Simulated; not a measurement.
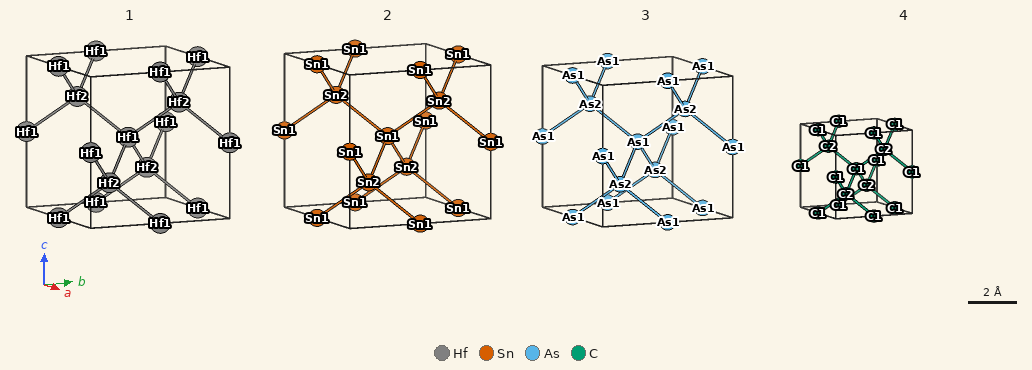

One structure type (space group Fd-3m for the parent) with different elements on its sites, each relaxed in cell and atoms to zero pressure (within 0.1 GPa). A ball-and-stick model of the conventional cell (4 times the calculation's cell), seen from a free direction. Lengths and directions refer to the drawn axes.

Level of theory: DFT r2SCAN, scalar-relativistic, plane waves, PAW. Set-up: plane-wave cutoff 500 eV; k-point mesh 12 × 12 × 12; occupations gaussian; no spin polarisation. Smearing widths differ between the runs.

Q: Give the formulas, and rank the crystals by volume per atom, smallest first.

A: 4 = C (5.6 Å³), 3 = As (27.7 Å³), 1 = Hf (33.9 Å³), 2 = Sn (35.4 Å³).

Timing: 4 of the runs behind this (r2SCAN cell relaxation; inputs of 2 atoms) needed 3.1 to 55 s of wall time each, on one thread of Arm Neoverse V2. The hosts were shared with other jobs. The program was a development build.
